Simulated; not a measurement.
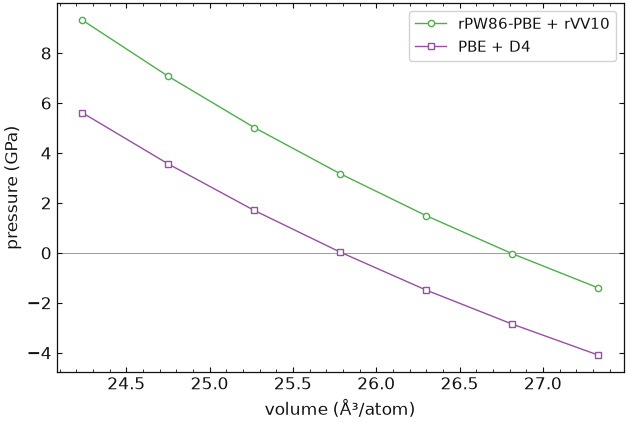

The plot gives the computed pressure against volume, with one curve for each functional, for ZrSe₂ (space group P-3m1).

Computed with an electronic-structure code: plane-wave DFT, no spin polarisation; energies at scaled volumes of the given cell, shape and fractions fixed, counted from the fit's minimum, third-order Birch-Murnaghan fit. All runs: no spin polarisation.

k mesh 8×8×5; occupations Fermi–Dirac; smearing width 0.05 eV; potentials built-in PAW; wave cutoff 420 eV.

Settings that differ: rPW86-PBE + rVV10: density cutoff 2100 eV; PBE + D4: density cutoff 1680 eV.

Question: Order the curves by fitted equilibrium volume, smallest first.

Answer: PBE + D4 25.793, rPW86-PBE + rVV10 26.805 Å³/atom.

Question: Order the curves by fitted bulk modulus, smallest first.

Answer: rPW86-PBE + rVV10 75.4, PBE + D4 79.4 GPa.

Question: For rPW86-PBE + rVV10: how does the pressure vary with volume?

Answer: It falls from 9.32 GPa at volume 24.24 Å³/atom to −1.40 GPa at 27.33 Å³/atom, and changes sign near 26.81 Å³/atom.

Question: For PBE + D4: what does the pressure do across the range?

Answer: It falls from 5.61 GPa at volume 24.24 Å³/atom to −4.09 GPa at 27.33 Å³/atom, and changes sign near 25.79 Å³/atom.

Caveats: the functional was run on potentials made for another functional (rPW86-PBE + rVV10); shape and atomic fractions are frozen while scaling, which makes layered, chain and framework solids too stiff.

Time and hardware: 16 timed runs behind this (inputs of 3 atoms) took 2.2 to 25 s of wall time each (median 3.3 s), on 2 threads of Arm Neoverse V1. Among them: PBE+D4 single point (7 runs), 2.2 to 3.5 s each; PBE+D4 equation of state, 20 s. This isn't a like-for-like benchmark. The hosts were shared, and the program was a development build.
